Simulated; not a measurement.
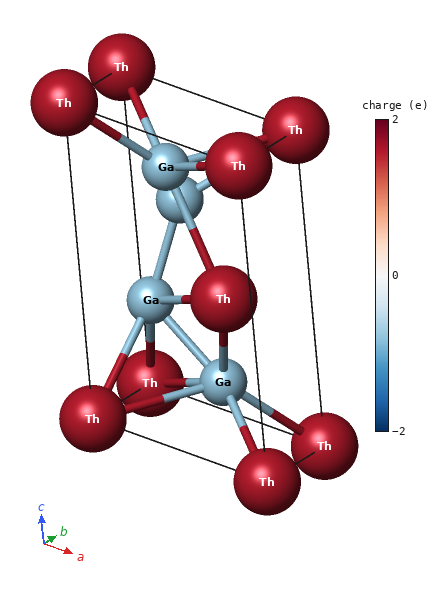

Ball-and-stick representation of a periodic structure, projected slightly off an axis. The parallelepiped is the cell (the run's own, in a reduced setting). The atoms of this ThGa₂ cell are coloured by their Bader charge.

Setup: unnamed code, DFT, PAW plane waves, r2SCAN; plane-wave cutoff 500 eV, k-points about 0.30 Å⁻¹ apart, Methfessel-Paxton smearing of 0.19 eV, no spin polarisation.

### What do the colours say about charge transfer?

Most positive: Th; most negative: Ga. Charges: about Th +1.6 e; Ga -0.8 e.

The structure was taken from a structure as deposited in the Crystallography Open Database, scaled to 102.9 % of the listed volume. This is the structure after a relaxation with the program, DFT, PAW plane waves, r2SCAN.

Cost: the run behind this (6 atoms in its input) took 2.7 min on 2 threads (processor not recorded). The program was a development build.
